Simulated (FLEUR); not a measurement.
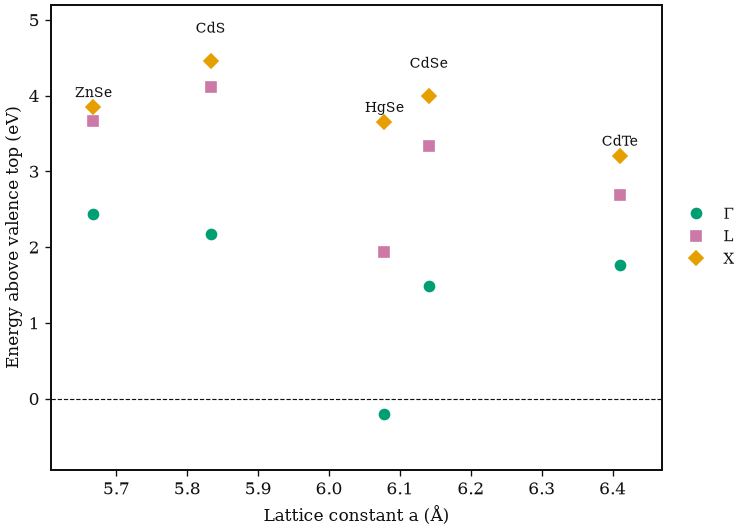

Lowest conduction level at each named k point, counted from the valence-band top at Γ, for five zincblende crystals against the lattice constant, each in its database cell. A negative value at Γ means that the s-like level, then filled, lies under the p-like triplet: the bands are inverted and there is no gap. All by FLEUR with HSE06, without spin-orbit coupling, no moments; potentials: all-electron.

Q: Does the value at Γ follow the lattice constant?

A: No: there is no clear trend (correlation −0.38). More than one element changes from compound to compound, so size isn't the only cause. The lowest value is −0.20 eV (HgSe) and the highest 2.44 eV (ZnSe).

Q: With the valence top at Γ, which of these have their lowest conduction level there too?

A: ZnSe, CdS, CdSe and CdTe (direct among these points). HgSe is inverted, with no gap.

| compound | a (Å) | k mesh | Γ (eV) | L (eV) | X (eV) |
| --- | --- | --- | --- | --- | --- |
| ZnSe | 5.668 | 4×4×4 | 2.44 | 3.66 | 3.85 |
| CdS | 5.833 | 4×4×4 | 2.17 | 4.11 | 4.46 |
| HgSe | 6.078 | 4×4×4 | −0.20 | 1.94 | 3.65 |
| CdSe | 6.141 | 4×4×4 | 1.49 | 3.33 | 3.99 |
| CdTe | 6.410 | 4×4×4 | 1.76 | 2.69 | 3.21 |

The k mesh is coarse, so the values aren't converged, least of all with exact exchange. Core states are solved in the semilocal potential. Spin-orbit coupling is left out, which matters for Hg, Te and Se. The usual form of CdS is wurtzite, though both occur. The usual form of CdSe is wurtzite, though both occur. The cells aren't all at rest for this functional, so they lie at different pressures.

Run times: 5 timed runs behind this (HSE06 single point; inputs of 2 atoms) needed 18 to 46 min of wall time each (median 29 min), on 2 threads of AMD EPYC 7R13 (Zen 3) or Intel Xeon 6975P-C (Granite Rapids). Launch command of the longest: `inpgen -f crystal.txt -profile fastHighL; OMP_NUM_THREADS=2 fleur -warn_only`. The hosts were shared with other jobs, which can slow a run.
